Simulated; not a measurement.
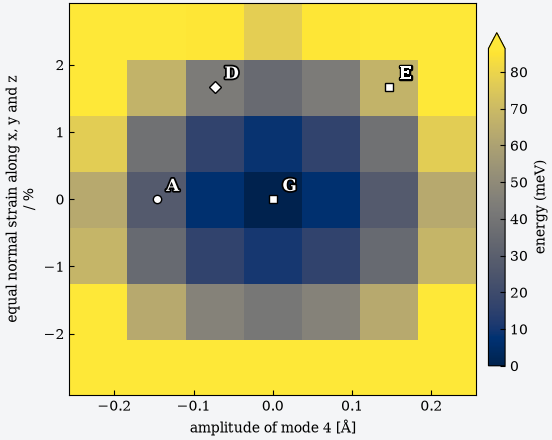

MgSe (P6_3mc, No. 186; 4 atoms in the cell). The energy is mapped over a normal mode and a strain (zone-centre modes of the 4-atom cell of this scan) (x along [1 0 0], y along [1 2 0], z along [0 0 1] of the conventional cell). Coordinates scanned: (1) amplitude of mode 4 (57 cm⁻¹), largest displacement in the unstrained cell; (2) equal normal strain along x, y and z. Nothing is relaxed (the pattern is fixed in fractional coordinates). The scan uses a 7 × 7 grid; 28 points were computed and 21 follow by symmetry. Points are written as (first, second). Energies are in meV per cell, from the lowest grid point. Computed with an electronic-structure code, DFT PBE, scalar-relativistic, plane waves, PAW. Settings: cutoff 520 eV, k-mesh 6×6×4 in the order of the run's cell vectors, gaussian smearing 0.05 eV, no spin polarisation.

Drawn: one coloured cell a grid point, one colour for all values above the top of the scale, lettered points.

Q: What kind of point is each of A, D, E, G: minimum, saddle, maximum or slope?

A: A: on a slope; D: on a slope; E: on a slope; G: minimum. (In these two coordinates alone; a stationary point may lie a little off the grid point.)

Q: Rank the lettered points by energy, lowest first.

A: G (0 meV), A (27 meV), D (43 meV), E (67 meV).

Time and hardware: the run behind this (4 atoms in its input) took 8 min of wall time on one thread of Arm Neoverse V1. Command: `dft run input.yaml --threads 1 --pin off --max-ram 2048MiB --backend cpu --events-out ev --progress --plain --runs-dir out`. The host was shared, and the program was a development build.
